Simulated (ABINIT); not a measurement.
**Geometry relaxation, with input and output: TaF3 (part 1 of 3)**

- system: TaF3 (4 atoms in the cell)
- method: Kohn-Sham DFT of a periodic cell, PBEsol, PseudoDojo NC SR PBEsol v0.4.1 standard, no spin polarisation (ABINIT 10.8.3)

The structure derives from an entry of the Crystallography Open Database.

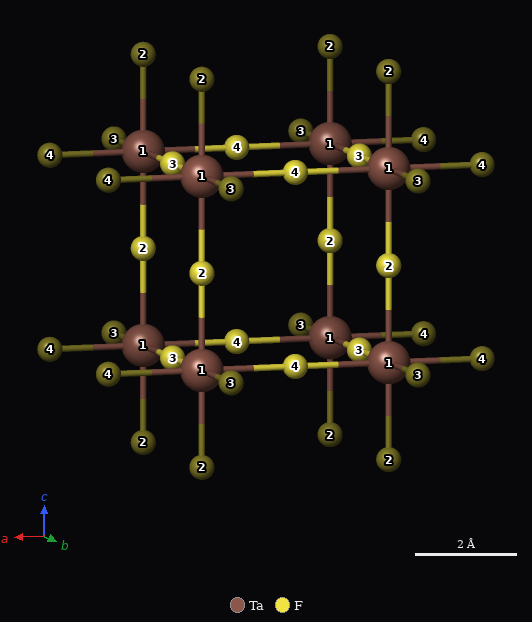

Fig. 1: The input geometry (ball-and-stick view of the cell of the calculation, seen at an oblique angle; neighbours outside the cell are drawn fainter; atoms are numbered from 1 in the order of the input). An atom can appear more than once, as a periodic image. Near neighbours in the periodic cell (some may lie outside the picture): Ta has 6 F at 1.95 Å; F has 2 Ta at 1.95 Å.

Summary

```tsv
quantity	value
outcome	converged
space group (tolerance 0.01 Å)	Pm-3m (221)
electrons treated	34
free energy	−3778.3767 eV
Fermi energy	5.933 eV
gap on the k-point mesh	none (metallic)
pressure	0.00 GPa
final volume	67.23 Å³
largest force (length of the vector) at the end	under 0.001 eV/Å
final cell	a = 4.066 Å, b = 4.066 Å, c = 4.066 Å, α = 90.00°, β = 90.00°, γ = 90.00°
hardware	1 thread of Arm Neoverse V1, 24 GiB of memory available, shared host
wall time	5.1 min
peak memory	0.11 GiB
```

Remarks

Spin–orbit coupling is left out, which matters for Ta.

The input
```
# Pseudopotentials
pp_dirpath "./"
pseudos "Ta.upf, F.upf"

# Structure
acell 3.9012 3.9012 3.9012 Angstrom
rprim
     1.0000000000     0.0000000000     0.0000000000
     0.0000000000     1.0000000000     0.0000000000
     0.0000000000     0.0000000000     1.0000000000
ntypat 2
znucl 73 9
natom 4
typat 1 2 2 2
chkprim 0
chksymtnons 0
tolsym 1.0e-6
xred
            0.0            0.0            0.0
            0.0            0.0            1/2
            0.0            1/2            0.0
            1/2            0.0            0.0

# Plane-wave basis
ecut 42.0
ecutsm 0.5

# k points
kptopt 1
ngkpt 5 5 5
nshiftk 1
shiftk 0.0 0.0 0.0

# Exchange and correlation
ixc -116133

# Bands and occupations
nband 21
occopt 3
tsmear 0.00183747

# SCF cycle
nstep 80
tolvrs 1.0e-12

# Output
iomode 3
prteig 0
prtebands 0
prtwf 0
prtden 0

# Relaxation
ionmov 2
optcell 2
ntime 50
tolmxf 2.0e-5
dilatmx 1.08
```

Launched with:
```bash
abinit run.abi > log 2>&1
```

Output
```
.Version 10.8.3 of ABINIT
 Symmetries : space group Pm -3 m (#221); Bravais cP (primitive cubic)
================================================================================
 Values of the parameters that define the memory need of the present run
     intxc =       0    ionmov =       2      iscf =       7    lmnmax =       8
     lnmax =       8     mgfft =      48  mpssoang =       4    mqgrid =    3001
     natom =       4  nloc_mem =       1    nspden =       1   nspinor =       1
    nsppol =       1      nsym =      48    n1xccc =    2501    ntypat =       2
    occopt =       3   xclevel =       2
       mpw =        6583          nfft =      110592          nkpt =          10
================================================================================
================================================================================

--------------------------------------------------------------------------------
------------- Echo of variables that govern the present computation ------------
--------------------------------------------------------------------------------
 -outvars: echo values of preprocessed input variables --------
            acell      7.3721995624E+00  7.3721995624E+00  7.3721995624E+00 Bohr
              amu      1.80947900E+02  1.89984032E+01
          chkprim           0
      chksymtnons           0
          dilatmx      1.08000000E+00
             ecut      4.20000000E+01 Hartree
           ecutsm      5.00000000E-01 Hartree
           ionmov           2
              ixc     -116133
         kptrlatt        5    0    0      0    5    0      0    0    5
          kptrlen      3.68609978E+01
            natom           4
            nband          21
            ngfft          48      48      48
             nkpt          10
            nstep          80
             nsym          48
            ntime          50
           ntypat           2
           occopt           3
          optcell           2
           prtden           0
        prtebands           0
           prteig           0
            prtwf           0
          spgroup         221
           tolmxf      2.00000000E-05
           tolsym      1.00000000E-06
           tolvrs      1.00000000E-12
           tsmear      1.83747000E-03 Hartree
            typat      1  2  2  2
           xangst      0.0000000000E+00  0.0000000000E+00  0.0000000000E+00
                       0.0000000000E+00  0.0000000000E+00  1.9506000000E+00
                       0.0000000000E+00  1.9506000000E+00  0.0000000000E+00
                       1.9506000000E+00  0.0000000000E+00  0.0000000000E+00
            xcart      0.0000000000E+00  0.0000000000E+00  0.0000000000E+00
                       0.0000000000E+00  0.0000000000E+00  3.6860997812E+00
                       0.0000000000E+00  3.6860997812E+00  0.0000000000E+00
                       3.6860997812E+00  0.0000000000E+00  0.0000000000E+00
             xred      0.0000000000E+00  0.0000000000E+00  0.0000000000E+00
                       0.0000000000E+00  0.0000000000E+00  5.0000000000E-01
                       0.0000000000E+00  5.0000000000E-01  0.0000000000E+00
                       5.0000000000E-01  0.0000000000E+00  0.0000000000E+00
            znucl       73.00000    9.00000

================================================================================

 chkinp: Checking input parameters for consistency.

================================================================================
== DATASET  1 ==================================================================

--- !DatasetInfo
iteration_state: {dtset: 1, }
dimensions: {natom: 4, nkpt: 10, mband: 21, nsppol: 1, nspinor: 1, nspden: 1, mpw: 6583, }
cutoff_energies: {ecut:  42.0, pawecutdg:  -1.0, }
electrons: {nelect:   3.40000000E+01, charge:   0.00000000E+00, occopt:   3.00000000E+00, tsmear:   1.83747000E-03, }
meta: {optdriver: 0, ionmov: 2, optcell: 2, iscf: 7, paral_kgb: 0, }
...

 Real(R)+Recip(G) space primitive vectors, cartesian coordinates (Bohr,Bohr^-1):
 R(1)=  7.3721996  0.0000000  0.0000000  G(1)=  0.1356447  0.0000000  0.0000000
 R(2)=  0.0000000  7.3721996  0.0000000  G(2)=  0.0000000  0.1356447  0.0000000
 R(3)=  0.0000000  0.0000000  7.3721996  G(3)=  0.0000000  0.0000000  0.1356447
 Unit cell volume ucvol=  4.0067408E+02 bohr^3
 Angles (23,13,12)=  9.00000000E+01  9.00000000E+01  9.00000000E+01 degrees

 getcut: wavevector=  0.0000  0.0000  0.0000  ngfft=  48  48  48
         ecut(hartree)=     48.989   => boxcut(ratio)=   2.06648

--- Pseudopotential description ------------------------------------------------
- pspini: atom type   1  psp file is ./Ta.upf
  73.00000  13.00000  180301                  znucl, zion, pspdat
12 -116133 3 -1 1432                          pspcod,pspxc,lmax,lloc,mmax
     nproj     2     2     2     2

- pspini: atom type   2  psp file is ./F.upf
   9.00000   7.00000  180301                  znucl, zion, pspdat
12 -116133 2 -1 832                           pspcod,pspxc,lmax,lloc,mmax
     nproj     2     2     1     0

   1.23768628E+03                                ecore*ucvol(ha*bohr**3)
--------------------------------------------------------------------------------

================================================================================

=== [ionmov= 2] Broyden-Fletcher-Goldfarb-Shanno method (forces)
================================================================================

--- Iteration: ( 1/50) Internal Cycle: (1/1)
--------------------------------------------------------------------------------

---SELF-CONSISTENT-FIELD CONVERGENCE--------------------------------------------

--- !BeginCycle
iteration_state: {dtset: 1, itime: 1, icycle: 1, }
solver: {iscf: 7, nstep: 80, nline: 4, wfoptalg: 0, }
tolerances: {tolvrs: 1.00E-12, }
...

     iter   Etot(hartree)      deltaE(h)  residm     vres2
 ETOT  1  -138.61601494663    -1.386E+02 1.967E-01 2.684E+02
 ETOT  2  -138.72356172909    -1.075E-01 1.067E-02 3.992E+02
 ETOT  3  -138.83720838742    -1.136E-01 3.282E-03 6.049E+00
 ETOT  4  -138.83736197433    -1.536E-04 2.811E-03 2.147E+00
 ETOT  5  -138.83737791789    -1.594E-05 1.005E-03 1.963E-01
 ETOT  6  -138.83738297518    -5.057E-06 1.162E-03 2.846E-02
 ETOT  7  -138.83738363301    -6.578E-07 3.226E-04 9.867E-04
 ETOT  8  -138.83738364851    -1.550E-08 3.595E-04 6.366E-06
 ETOT  9  -138.83738364874    -2.324E-10 9.164E-05 4.147E-07
 ETOT 10  -138.83738364876    -1.532E-11 1.011E-04 2.109E-08
 ETOT 11  -138.83738364876    -5.684E-14 2.515E-05 2.198E-10
 ETOT 12  -138.83738364878    -2.029E-11 2.774E-05 1.885E-11
 ETOT 13  -138.83738364876     1.882E-11 1.020E-05 7.304E-13

 At SCF step   13       vres2   =  7.30E-13 < tolvrs=  1.00E-12 =>converged.

 Cartesian components of stress tensor (hartree/bohr^3)
  sigma(1 1)= -6.52774504E-04  sigma(3 2)=  0.00000000E+00
  sigma(2 2)= -6.52774504E-04  sigma(3 1)=  0.00000000E+00
  sigma(3 3)= -6.52774504E-04  sigma(2 1)=  0.00000000E+00

--- !ResultsGS
iteration_state: {dtset: 1, itime: 1, icycle: 1, }
comment   : Summary of ground state results
lattice_vectors:
- [  7.3721996,   0.0000000,   0.0000000, ]
- [  0.0000000,   7.3721996,   0.0000000, ]
- [  0.0000000,   0.0000000,   7.3721996, ]
lattice_lengths: [   7.37220,    7.37220,    7.37220, ]
lattice_angles: [ 90.000,  90.000,  90.000, ] # degrees, (23, 13, 12)
lattice_volume:   4.0067408E+02
convergence: {deltae:  1.882E-11, res2:  7.304E-13, residm:  1.020E-05, diffor: null, }
etotal    :  -1.38837384E+02
entropy   :   0.00000000E+00
fermie    :   2.77345493E-01
cartesian_stress_tensor: # hartree/bohr^3
- [ -6.52774504E-04,   0.00000000E+00,   0.00000000E+00, ]
- [  0.00000000E+00,  -6.52774504E-04,   0.00000000E+00, ]
- [  0.00000000E+00,   0.00000000E+00,  -6.52774504E-04, ]
pressure_GPa:   1.9205E+01
xred      :
- [  0.0000E+00,   0.0000E+00,   0.0000E+00, Ta]
- [  0.0000E+00,   0.0000E+00,   5.0000E-01,  F]
- [  0.0000E+00,   5.0000E-01,   0.0000E+00,  F]
- [  5.0000E-01,   0.0000E+00,   0.0000E+00,  F]
cartesian_forces: # hartree/bohr
- [ -0.00000000E+00,  -0.00000000E+00,  -0.00000000E+00, ]
- [ -0.00000000E+00,  -0.00000000E+00,  -0.00000000E+00, ]
- [ -0.00000000E+00,  -0.00000000E+00,  -0.00000000E+00, ]
- [ -0.00000000E+00,  -0.00000000E+00,  -0.00000000E+00, ]
force_length_stats: {min:   0.00000000E+00, max:   0.00000000E+00, mean:   0.00000000E+00, }
...

 Integrated electronic density in atomic spheres:
 ------------------------------------------------
 Atom  Sphere_radius  Integrated_density
    1        2.00000          9.39609431
    2        2.00000          7.21433432
    3        2.00000          7.21433432
    4        2.00000          7.21433432

---OUTPUT-----------------------------------------------------------------------

 Cartesian coordinates (xcart) [bohr]
  0.00000000000000E+00  0.00000000000000E+00  0.00000000000000E+00
  0.00000000000000E+00  0.00000000000000E+00  3.68609978119572E+00
  0.00000000000000E+00  3.68609978119572E+00  0.00000000000000E+00
  3.68609978119572E+00  0.00000000000000E+00  0.00000000000000E+00
 Reduced coordinates (xred)
  0.00000000000000E+00  0.00000000000000E+00  0.00000000000000E+00
  0.00000000000000E+00  0.00000000000000E+00  5.00000000000000E-01
  0.00000000000000E+00  5.00000000000000E-01  0.00000000000000E+00
  5.00000000000000E-01  0.00000000000000E+00  0.00000000000000E+00
 Cartesian forces (fcart) [Ha/bohr]; max,rms= 0.00000E+00 0.00000E+00 (free atoms)
 -0.00000000000000E+00 -0.00000000000000E+00 -0.00000000000000E+00
 -0.00000000000000E+00 -0.00000000000000E+00 -0.00000000000000E+00
 -0.00000000000000E+00 -0.00000000000000E+00 -0.00000000000000E+00
 -0.00000000000000E+00 -0.00000000000000E+00 -0.00000000000000E+00
 Gradient of E wrt nuclear positions in reduced coordinates (gred)
  0.00000000000000E+00  0.00000000000000E+00  0.00000000000000E+00
  0.00000000000000E+00  0.00000000000000E+00  0.00000000000000E+00
  0.00000000000000E+00  0.00000000000000E+00  0.00000000000000E+00
  0.00000000000000E+00  0.00000000000000E+00  0.00000000000000E+00
 Scale of Primitive Cell (acell) [bohr]
  7.37219956239144E+00  7.37219956239144E+00  7.37219956239144E+00
 Real space primitive translations (rprimd) [bohr]
  7.37219956239144E+00  0.00000000000000E+00  0.00000000000000E+00
  0.00000000000000E+00  7.37219956239144E+00  0.00000000000000E+00
  0.00000000000000E+00  0.00000000000000E+00  7.37219956239144E+00
 Unitary Cell Volume (ucvol) [Bohr^3]=  4.00674080211852E+02
 Angles (23,13,12)= [degrees]
  9.00000000000000E+01  9.00000000000000E+01  9.00000000000000E+01
 Lengths [Bohr]
  7.37219956239144E+00  7.37219956239144E+00  7.37219956239144E+00
 Stress tensor in cartesian coordinates (strten) [Ha/bohr^3]
 -6.52774503824507E-04  0.00000000000000E+00  0.00000000000000E+00
  0.00000000000000E+00 -6.52774503824519E-04  0.00000000000000E+00
  0.00000000000000E+00  0.00000000000000E+00 -6.52774503824514E-04
 Total energy (etotal) [Ha]= -1.38837383648761E+02

--- Iteration: ( 2/50) Internal Cycle: (1/1)
--------------------------------------------------------------------------------

---SELF-CONSISTENT-FIELD CONVERGENCE--------------------------------------------

--- !BeginCycle
iteration_state: {dtset: 1, itime: 2, icycle: 1, }
solver: {iscf: 7, nstep: 80, nline: 4, wfoptalg: 0, }
tolerances: {tolvrs: 1.00E-12, }
...

     iter   Etot(hartree)      deltaE(h)  residm     vres2
 ETOT  1  -138.47762143112    -1.385E+02 8.010E-02 3.163E+03
 ETOT  2  -138.77646656025    -2.988E-01 9.024E-03 2.394E+02
 ETOT  3  -138.82029153511    -4.382E-02 3.420E-03 1.325E+02
 ETOT  4  -138.84852888708    -2.824E-02 6.200E-04 8.976E+00
 ETOT  5  -138.84859587158    -6.698E-05 4.327E-04 1.946E+00
 ETOT  6  -138.84861443292    -1.856E-05 3.358E-04 6.621E-01
 ETOT  7  -138.84865092368    -3.649E-05 2.102E-03 9.602E-03
 ETOT  8  -138.84865130136    -3.777E-07 1.150E-03 2.890E-03
 ETOT  9  -138.84865149094    -1.896E-07 3.311E-03 7.489E-05
 ETOT 10  -138.84865149588    -4.935E-09 1.082E-03 7.998E-08
 ETOT 11  -138.84865149590    -2.169E-11 1.616E-03 1.525E-09
 ETOT 12  -138.84865149590    -4.320E-12 4.025E-04 8.749E-11
 ETOT 13  -138.84865149589     1.046E-11 4.607E-04 7.847E-12
 ETOT 14  -138.84865149591    -1.614E-11 1.081E-04 5.296E-13

 At SCF step   14       vres2   =  5.30E-13 < tolvrs=  1.00E-12 =>converged.
```
